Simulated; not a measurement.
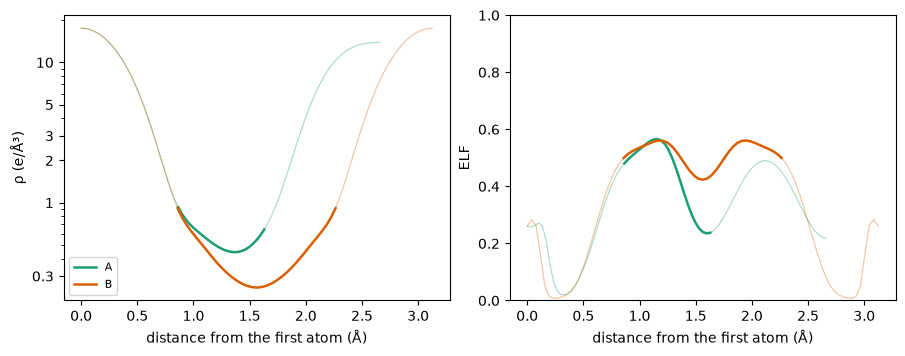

*Te₂Pd. Valence pseudo-density and ELF along straight lines between neighbouring atoms. Thin, pale parts lie inside the atomic spheres.*

Space group P-3m1; computed pressure about 8 GPa in this cell.

Level of theory: DFT PBE+D3(BJ), scalar-relativistic, plane waves, PAW.

In a PAW calculation such maps are meaningful between the atoms, not at the nuclei.

Which curve belongs to which contact (Te–Pd and Te–Te)? The first atom named is at distance zero.

Curve A: Te–Pd (2.66 Å): the density is about 0.45 e/Å³ at the midpoint; the ELF is about 0.45 at the midpoint. Curve B: Te–Te (3.12 Å): ρ at the midpoint is about 0.25 e/Å³; the ELF is about 0.40 at the midpoint.

Timing: the PBE+D3(BJ) cell relaxation behind this (3 atoms in its input) took 2.3 min on one thread of Arm Neoverse V1, with a peak memory of 0.52 GiB. The host was shared with other jobs. The program was a development build.
